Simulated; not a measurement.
**Single-point calculation, with input and output: La₂O₃ (charge +4)**

La₂O₃ (5 atoms in the cell, total charge +4), computed with DFT, PBE, plane waves, PAW, spin-orbit coupling.

The structure derives from an entry of the Crystallography Open Database. Some settings of this run were made unusual or wrong on purpose.

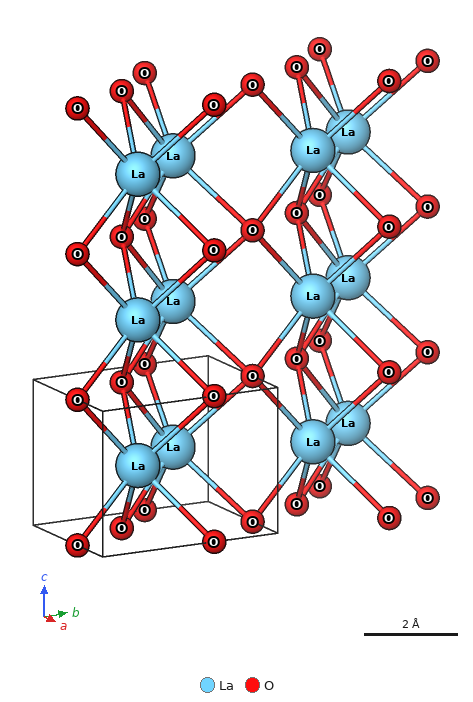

The input geometry (ball-and-stick view of the cell of the calculation, repeated 1 × 2 × 3, seen slightly off an axis).

Outcome:

- outcome: converged
- space group (tolerance 0.01 Å): P-62m (189)
- electrons treated: 36
- free energy: −14251.9051 eV
- Fermi energy: 6.735 eV
- net moment of the cell: 0.00 μB
- integrated absolute moment: 0.00 μB
- pressure: 70.05 GPa
- largest force (length of the vector): 0.931 eV/Å
- hardware: 8 threads of Arm Neoverse V2, 24 GiB of memory available, shared host
- wall time: 8.8 s (CPU time 67 s)
- peak memory: 1.3 GiB

What went wrong:

The input was spoiled on purpose: a charge that the system can't hold (`total_charge`). So large a charge makes the cell unphysical, and its energy depends on the uniform background. The program still converged; that alone doesn't make its numbers results for the intended system.

Input:
```yaml
crystal:
  lattice:
    - [5.453513261049, 2.886756013263e-11, 0.0]
    - [-2.72675663055, 4.72288102393, 0.0]
    - [0.0, 0.0, 3.1782172957]
  atoms:
    - { symbol: La, position: [0.3333333333333, 0.6666666666667, 0.4997022647] }
    - { symbol: La, position: [0.6666666666667, 0.3333333333333, 0.5002977353] }
    - { symbol: O, position: [0.3624504473, 0.3624504473, 0.0] }
    - { symbol: O, position: [0.6375495527, 0.0, 0.0] }
    - { symbol: O, position: [0.0, 0.6375495527, 0.0] }
basis:
  ecutwfc: 420
  ecutrho_ratio: 4
kpoints:
  mp_grid: { grid: [6, 6, 8] }
hamiltonian:
  xc: pbe
scf:
  occupations: { method: gaussian, width: 0.05 }
  max_iter: 80
output:
  forces: true
  stress: true
magnetization:
  noncollinear: true
  spin_orbit: true
total_charge: 4
```

Run as:
```bash
dft run input.yaml --threads 8 --pin off --max-ram 15360MiB --backend cpu --events-out ev --progress --plain --runs-dir out
```

The program's output:
```
Engine: dft, aarch64-unknown-linux-gnu
Pseudopotentials: kind: paw_fr
Pseudopotential: La, paw_fr, valence charge 11, recommended cutoff 420 eV (normal), La.paw#standard-fr
Pseudopotential: O, paw_fr, valence charge 6, recommended cutoff 420 eV (normal), O.paw#standard-fr
Functional definition: PBE
  parameter kappa = 0.804
  parameter beta = 0.06672455060314922
  exchange = pbe_x(kappa = kappa, mu = beta*pi^2/3)
  correlation = pbe_c(beta = beta)
non-collinear run that drives no moment, with spin-orbit: no starting moment large enough to seed its density (crystal.atoms[].spin), no starting occupations that ask for one, no magnetisation constraint and no magnetic field, so the semilocal B_xc is pinned to zero
Crystal: 5 atoms, lattice volume = 81.859 Å³
Basis set: ecut = 420 eV, 1589 PW (Γ), exchange–correlation on 80×80×48 points (8 copies of the dense FFT grid, shifted against one another)
Bands: 46, of which v1, the nominal top of the filled ones, is band 36 counted from 1 (35 counted from 0)
Symmetry: 6 space group operations + 6 with time reversal
Magnetic group: BNS 150.26 (UNI 1256), of the structure as read, at distance tolerance 4.3e-5 Å
k-points: 44 of 288 (time reversal used)
Projection manifold: j_resolved (fully-relativistic pseudo-atomic orbitals)
Non-local potential: La, projectors of the file, l = 0: 3, l = 1: 4, l = 2: 4, l = 3: 6
Non-local potential: O, projectors of the file, l = 0: 2, l = 1: 4, l = 2: 2
PAW form: soft (Blöchl's): semilocal exchange-correlation on the pseudo side does not see the compensation charge
PAW one-centre angular grid: La, 590 points (default); XC on 64 Gauss nodes
PAW one-centre angular grid: O, 110 points (default); XC on 64 Gauss nodes
Initial density: superposition of atomic densities (chi_scale 0.1, normalization cell, long waves kept (reshape's long-wave potential 0.01 eV rms))
Initial wavefunctions: pseudopotential atomic-orbital guess
Functional: x = pbe(κ = 0.804, μ = 0.2195149727645171), c = pbe(β = 0.06672455060314922)
SCF iter   1: F=—  HF=-14258.792510 eV  |F-HF|=—  |Δ(HF+E_count)|=         —  Δρ=1.46e-1  dr2=1.82e1  dr2_m=0.00e0 (ungated)  ethr=3.10e-3  |M|=0.00e0 ∫|m|=0.00e0 μB  |m|>n=0.0e0 m-floor=0.0e0 τ_xc=0.0e0  β_m=0.30  ⟨swp⟩=6.5  Hψ=13282  notcnv=0  defer=4
preconditioner: auto → Kerker (q_TF=auto, 2.379 Å⁻¹)  [metal: Δε(μ)=0.019 eV  Ē_g=10.675 eV  σ=0.050 eV  W_gap=0.21  n_scr=14 (ndim 8)  ℏωp=23.2 eV  f_vac=0.000  D(μ)=5.31/eV (n_scr^D=56)]
spin=Noncollinear: Kerker preconditioning applied to the charge; magnetization (m_x, m_y, m_z) channels mix plain (no charge-response kernel on spin).
SCF iter   2: F=—  HF=-14255.914880 eV  |F-HF|=—  |Δ(HF+E_count)|=    2.88e0  Δρ=8.88e-2  dr2=1.05e1  dr2_m=0.00e0 (ungated)  ethr=3.10e-3  |M|=0.00e0 ∫|m|=0.00e0 μB  |m|>n=0.0e0 m-floor=0.0e0 τ_xc=0.0e0  β_m=0.62  ⟨swp⟩=4.9  Hψ=4892  notcnv=0  defer=138
SCF iter   3: F=—  HF=-14252.473990 eV  |F-HF|=—  |Δ(HF+E_count)|=    3.44e0  Δρ=4.58e-2  dr2=1.95e0  dr2_m=0.00e0 (ungated)  ethr=3.10e-3  |M|=0.00e0 ∫|m|=0.00e0 μB  |m|>n=0.0e0 m-floor=0.0e0 τ_xc=0.0e0  β_m=0.81  ⟨swp⟩=6.8  Hψ=5473  notcnv=0  defer=136
SCF iter   4: F=—  HF=-14252.016904 eV  |F-HF|=—  |Δ(HF+E_count)|=   4.57e-1  Δρ=5.26e-2  dr2=9.36e-1  dr2_m=0.00e0 (ungated)  ethr=3.10e-3  |M|=0.00e0 ∫|m|=0.00e0 μB  |m|>n=0.0e0 m-floor=0.0e0 τ_xc=0.0e0  β_m=0.69  ⟨swp⟩=3.8  Hψ=4302  notcnv=0  defer=162
SCF iter   5: F=—  HF=-14251.853284 eV  |F-HF|=—  |Δ(HF+E_count)|=   1.64e-1  Δρ=1.73e-2  dr2=2.03e-1  dr2_m=0.00e0 (ungated)  ethr=2.60e-3  |M|=0.00e0 ∫|m|=0.00e0 μB  |m|>n=0.0e0 m-floor=0.0e0 τ_xc=0.0e0  β_m=0.85  ⟨swp⟩=2.0  Hψ=2160  notcnv=0  defer=164
SCF iter   6: F=—  HF=-14251.885860 eV  |F-HF|=—  |Δ(HF+E_count)|=   3.26e-2  Δρ=1.20e-2  dr2=4.13e-2  dr2_m=0.00e0 (ungated)  ethr=5.64e-4  |M|=0.00e0 ∫|m|=0.00e0 μB  |m|>n=0.0e0 m-floor=0.0e0 τ_xc=0.0e0  β_m=0.79  ⟨swp⟩=3.6  Hψ=3530  notcnv=0  defer=166
SCF iter   7: F=—  HF=-14251.897574 eV  |F-HF|=—  |Δ(HF+E_count)|=   1.17e-2  Δρ=5.37e-3  dr2=8.77e-3  dr2_m=0.00e0 (ungated)  ethr=1.15e-4  |M|=0.00e0 ∫|m|=0.00e0 μB  |m|>n=0.0e0 m-floor=0.0e0 τ_xc=0.0e0  β_m=0.90  ⟨swp⟩=2.6  Hψ=2889  notcnv=0  defer=168
SCF iter   8: F=—  HF=-14251.904128 eV  |F-HF|=—  |Δ(HF+E_count)|=   6.55e-3  Δρ=1.40e-3  dr2=8.64e-4  dr2_m=0.00e0 (ungated)  ethr=2.44e-5  |M|=0.00e0 ∫|m|=0.00e0 μB  |m|>n=0.0e0 m-floor=0.0e0 τ_xc=0.0e0  β_m=0.95  ⟨swp⟩=2.1  Hψ=2758  notcnv=0  defer=168
SCF iter   9: F=—  HF=-14251.904976 eV  |F-HF|=—  |Δ(HF+E_count)|=   8.49e-4  Δρ=3.25e-4  dr2=6.48e-5  dr2_m=0.00e0 (ungated)  ethr=2.40e-6  |M|=0.00e0 ∫|m|=0.00e0 μB  |m|>n=0.0e0 m-floor=0.0e0 τ_xc=0.0e0  β_m=0.97  ⟨swp⟩=2.7  Hψ=3705  notcnv=0  defer=168
SCF iter  10: F=—  HF=-14251.905090 eV  |F-HF|=—  |Δ(HF+E_count)|=   1.14e-4  Δρ=9.15e-5  dr2=3.26e-6  dr2_m=0.00e0 (ungated)  ethr=1.80e-7  |M|=0.00e0 ∫|m|=0.00e0 μB  |m|>n=0.0e0 m-floor=0.0e0 τ_xc=0.0e0  β_m=0.96  ⟨swp⟩=2.7  Hψ=3489  notcnv=0  defer=168
SCF iter  11: F=—  HF=-14251.905094 eV  |F-HF|=—  |Δ(HF+E_count)|=   4.19e-6  Δρ=1.79e-5  dr2=2.40e-7  dr2_m=0.00e0 (ungated)  ethr=9.05e-9  |M|=0.00e0 ∫|m|=0.00e0 μB  |m|>n=0.0e0 m-floor=0.0e0 τ_xc=0.0e0  β_m=0.98  ⟨swp⟩=2.5  Hψ=3330  notcnv=0  defer=168
SCF iter  12: F=-14251.905095 eV  HF=-14251.905095 eV  |F-HF|=4.19e-9  |Δ(HF+E_count)|=   3.55e-7  Δρ=3.74e-6  dr2=1.40e-8  dr2_m=0.00e0 (ungated)  ethr=2.78e-10  |M|=0.00e0 ∫|m|=0.00e0 μB  |m|>n=0.0e0 m-floor=0.0e0 τ_xc=0.0e0  ⟨swp⟩=5.0  Hψ=7585  notcnv=0
SCF 1 converged in 12 iterations: F = -14251.905095 eV  dr2 = 1.40e-8
  greatest PAW one-centre occupation: 0.972 electrons in one spin orbital (limit 2), on the La atom at site 1 (counted from 0), in its partial waves of l = 0
```

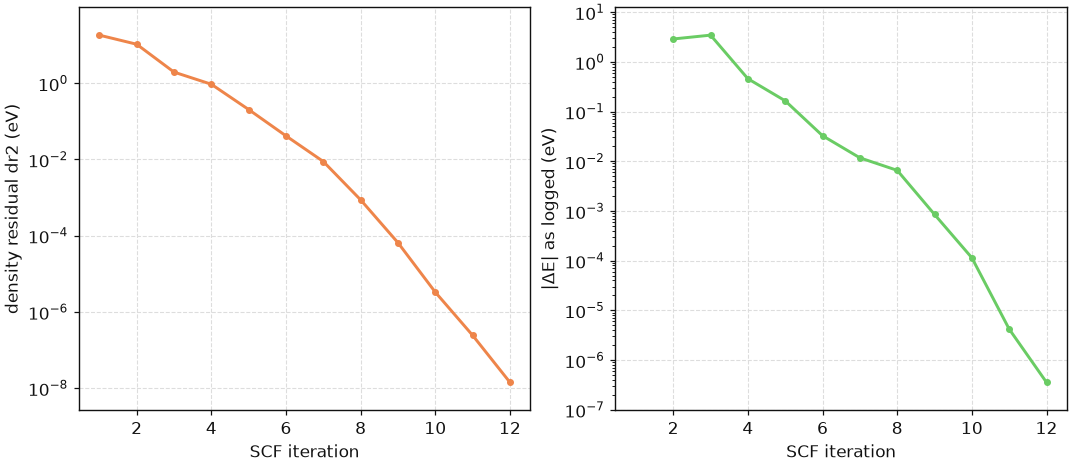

Convergence of the self-consistent field: density residual dr2 and size of the energy change against the SCF iteration. The residual falls at every step.

```
SCF converged after 12 iterations
Magnetization: |M| = 0.0000 μB,  M = (+0.0000, +0.0000, +0.0000) μB
Absolute magnetization: 0.0000 μB (∫|m|)
  site 0: m = (+0.0000, +0.0000, +0.0000) μB, |m| = 0.0000 μB  (R = 0.97 Å)
  site 1: m = (+0.0000, +0.0000, +0.0000) μB, |m| = 0.0000 μB  (R = 0.97 Å)
  site 2: m = (+0.0000, +0.0000, +0.0000) μB, |m| = 0.0000 μB  (R = 0.97 Å)
  site 3: m = (+0.0000, +0.0000, +0.0000) μB, |m| = 0.0000 μB  (R = 0.97 Å)
  site 4: m = (+0.0000, +0.0000, +0.0000) μB, |m| = 0.0000 μB  (R = 0.97 Å)
Free energy (F): -14251.905095 eV
Harris-Foulkes:  -14251.905095 eV  (|F-HF|=4.19e-9)
Internal energy: -14251.893651 eV  (E = F + TS)
E sigma→0 (E₀):  -14251.899373 eV
Entropy (-TS):   -0.011444 eV (-2.289 meV/atom)
Fermi energy:    6.735164 eV
--- Per-component energies (eV) ---
  E_band       = -109.878818
  E_kinetic    = 851.571251
  E_local      = -1829.350762  (includes V_loc(G=0)·N_el)
  E_nonlocal   = 325.888120
  E_hartree    = 647.821192
  E_xc         = -464.187607
  E_vxc        = -530.777187  (∫ρ·V_xc dr)
  E_paw        = -11306.591391  (= ΣΔE_a)
  E_vpaw       = -222.857438  (= ΣTr[D̂ρ^β])
  E_aug_tail   = 0.006629  (compensation charges beyond the density's cutoff)
  E_ewald      = -2477.051084
  E_smearing   = -0.011444  (= −TS)
  E_closure    = 0.000000  (closes the sum)
  E_deformation_potential = 82.354181  (in the stress; not in F)
  Σ components = -14251.905095   (vs F -14251.905095, Δ=0.00e0)
--- Forces (eV/Å), atoms counted from 1 ---
  atom   1  La    -0.00000000     0.00000000     0.00515192
  atom   2  La     0.00000000     0.00000000    -0.00515192
  atom   3  O     -0.46546867    -0.80621538     0.00000000
  atom   4  O      0.93093734     0.00000000     0.00000000
  atom   5  O     -0.46546867     0.80621538     0.00000000
  max |Σ_I F_I| component: 1.11e-16 eV/Å
--- Stress (GPa, compression-positive) ---
       63.485172       0.000000      -0.000000
        0.000000      63.485172      -0.000000
       -0.000000      -0.000000      83.170332
  P = ⅓ Tr σ = 70.0469 GPa (700.469 kbar)
```
